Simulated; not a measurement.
```xyz
4
Lattice="4.6087 0.0000 0.0000 0.0000 4.6087 0.0000 0.0000 0.0000 6.4765" Properties=species:S:1:pos:R:3 pbc="T T T"
Mg    2.3044    2.3044    3.2382
Cd    0.0000    0.0000    0.0000
Te    0.0000    2.3044    1.6614
Te    2.3044    0.0000    4.8151
```

Space group P-4m2; a structure from a database of computed crystals, not necessarily the ambient phase.

Theory: DFT PBE, scalar-relativistic, plane waves, PAW.

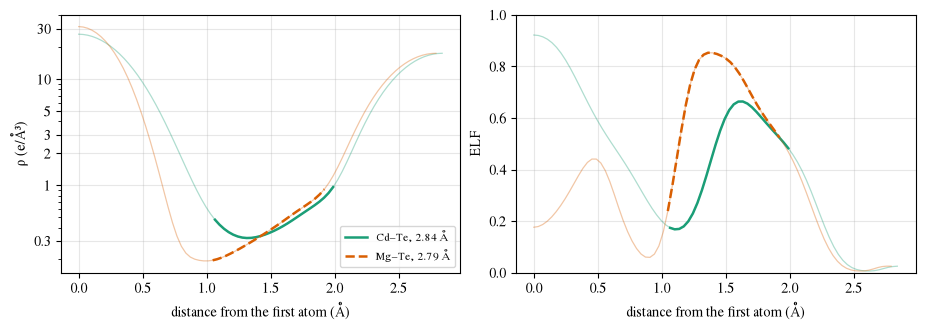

MgCdTe2. Valence charge density (pseudo) and electron localisation function along straight lines between neighbouring atoms. Thin, pale parts lie inside the atomic spheres.

Core electrons are frozen (PAW), and the valence fields are smoothed inside the atomic spheres.

### What can be read from the curves?

Cd–Te (2.84 Å): the density is about 0.33 e/Å³ at the midpoint; the ELF is about 0.50 at the midpoint.
Mg–Te (2.79 Å): the density is about 0.32 e/Å³ at the midpoint; the ELF peaks at about 0.85 in the valence shell of Te, 1.4 Å from its nucleus, and is about 0.85 at the midpoint.

Time and hardware: the run behind this (4 atoms in its input) needed 52 s (wall time) on one thread of Arm Neoverse V2, with a peak memory of 0.43 GiB. The command was `dft run input.yaml --threads 1 --pin off --max-ram 2560MiB --backend cpu --events-out ev --progress --plain --runs-dir out`. The host was shared, and the program was a development build.
